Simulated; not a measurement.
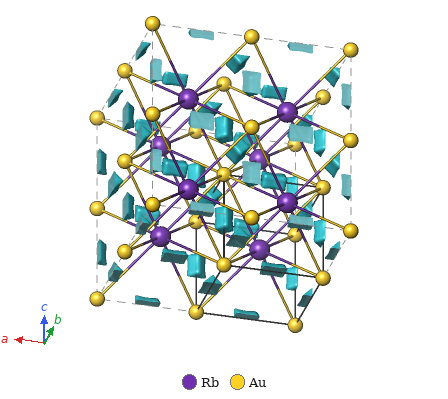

The teal surface encloses the points that the centre of a probe sphere of radius 0.10 Å can occupy in RbAu in space group Pm-3m, computed on a grid of about 0.11 Å (2×2×2 cells shown, view from a free direction; pale faces close the region where the box cuts it).

The atoms' radii are metallic radii: Rb 2.48 Å, Au 1.44 Å.

Source of the atomic positions: coordinates from a relaxation with the program, DFT, PBEsol, plane waves, PAW.

```xyz
2
Lattice="4.0246 0.0000 0.0000 0.0000 4.0246 0.0000 0.0000 0.0000 4.0246" Properties=species:S:1:pos:R:3 pbc="T T T"
Rb    2.0123    2.0123    2.0123
Au    0.0000    0.0000    0.0000
```

### Is the space open to the probe made of pockets or channels?

They are isolated pockets that do not connect across cells.

### What share of the cell can the probe's centre reach?

About 1.5 % of the volume (0.98 Å³ of 65.2 Å³).

### Give the largest included and the largest free sphere.

The largest sphere that fits anywhere has a diameter of 0.75 Å; no sphere of appreciable size can travel through the crystal.

Time and hardware: the PBEsol relaxation behind this (2 atoms in its input) needed 3.3 s on 2 threads of Intel Xeon Platinum 8488C (Sapphire Rapids), with a peak memory of 0.36 GiB. The host was shared with other jobs. The program was a development build.
